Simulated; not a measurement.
Structure data:

```
CELL_PARAMETERS angstrom
4.18180 0.00000 0.00000
0.00000 4.18180 0.00000
0.00000 0.00000 4.18180
ATOMIC_POSITIONS crystal
W 0.00000 0.00000 0.00000
W 0.00000 0.50000 0.50000
W 0.50000 0.00000 0.50000
W 0.50000 0.50000 0.00000
```

### Work out the structure from the coordinates.

The element is tungsten. The symmetry is that of Fm-3m (No. 225), on a face-centred cubic lattice. The structure is of the kind named face-centred cubic (Cu type). The cell holds four atoms. The W atoms are each bonded to twelve W in a cuboctahedral arrangement at 2.96 Å. The bonds build a three-dimensional framework.

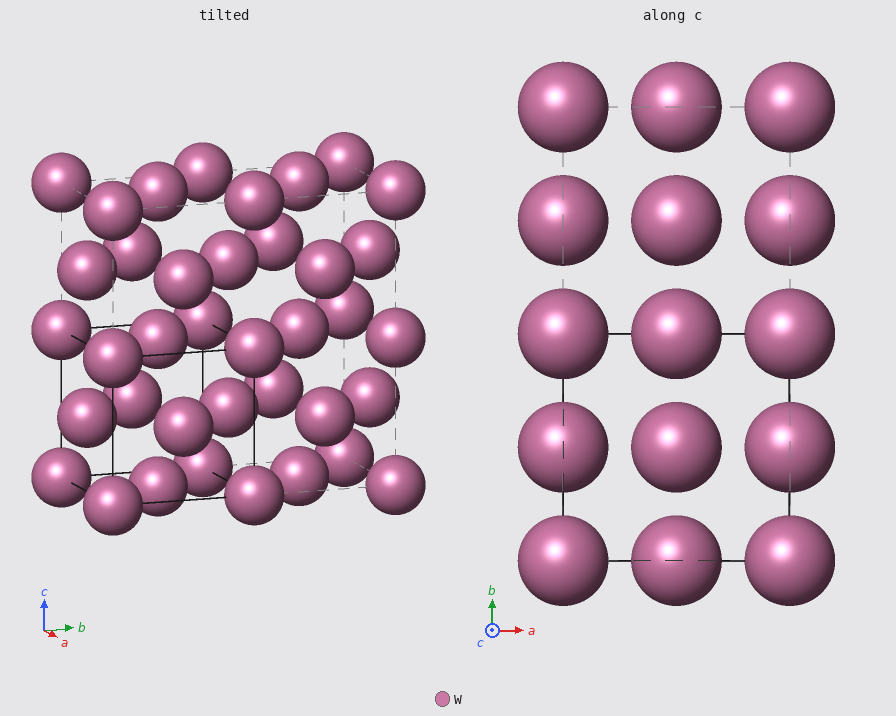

The image is a spheres-only drawing of a crystal, viewed slightly off an axis and along the c axis. The solid frame is a single conventional unit cell within a 1×2×2 block. Colours: tungsten pink.

Origin of the cell: a structure as deposited in the Crystallography Open Database. The cell was then strained or its atoms displaced on purpose. It was run through an electronic-structure code as a DFT input.

At this level of theory the run's own cell isn't at rest (stretched, at -31 GPa), so its distances can differ from those at equilibrium, the more so the softer the solid.

The PBEsol single point behind this took 8.2 s (wall time) on one thread of Intel Xeon at 2.5 GHz (Skylake/Cascade Lake), with a peak memory of 0.35 GiB. Command: `dft run input.yaml --threads 1 --pin off --max-ram 2560MiB --backend cpu --events-out ev --progress --plain --runs-dir out`. The host was shared with other jobs. The program was a development build.
